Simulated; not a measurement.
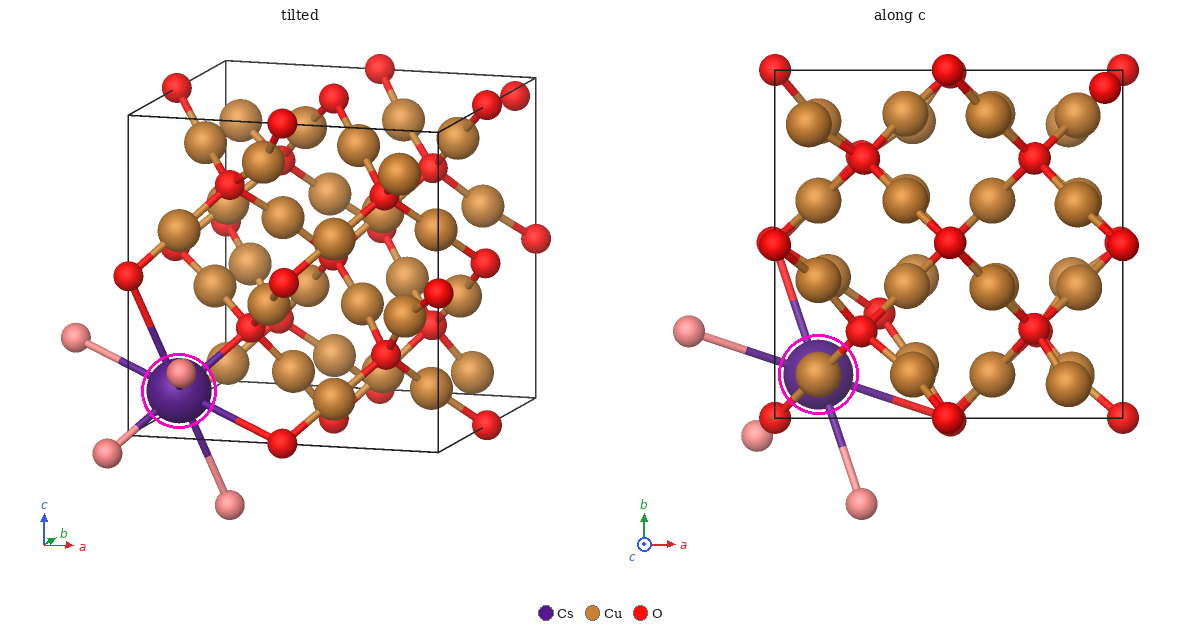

A ball-and-stick rendering, viewed slightly off an axis and along the c axis. Atoms at the boundary of the simulation cell (the box) are drawn once for each face, edge or corner they touch. The neighbours of the ringed atom that lie outside the box are added in fainter colours.

Cell dimensions are a = 8.520 Å, b = 8.520 Å, c = 8.520 Å, α = 90.00°, β = 90.00°, γ = 90.00°.

Connected in the drawing: Cs–O up to 4.03 Å, Cu–O up to 2.31 Å (cut-off distances).

The composition is CsCu31O16.

### Which Bravais lattice does it have?

Rhombohedral (trigonal R) lattice; the crystal system is trigonal.

### Give the coordination environment of Cu.

Two O at about 1.8 to 1.9 Å. Some metal-metal contacts may not be counted.

### What is the topology of the bonding, in broad terms?

The bonds build a three-dimensional framework.

Provenance: a structure as deposited in the Crystallography Open Database, repeated into a supercell with a point defect put in. The atoms were relaxed in a fixed cell with the program, DFT, PBE, plane-wave PAW, scalar-relativistic.

At this level of theory the cell isn't at rest (compressed, at 8 GPa), so its distances can differ from those at equilibrium, the more so the softer the solid.

Cost: a run of the calculation behind this (48 atoms in its input) took 5.2 min of wall time on 4 threads of Arm Neoverse V2, with a peak memory of 5.1 GiB. Command: `dft run input.yaml --threads 4 --pin off --max-ram 8192MiB --backend cpu --events-out ev --progress --plain --runs-dir out`. The host was shared, and the program was a development build.
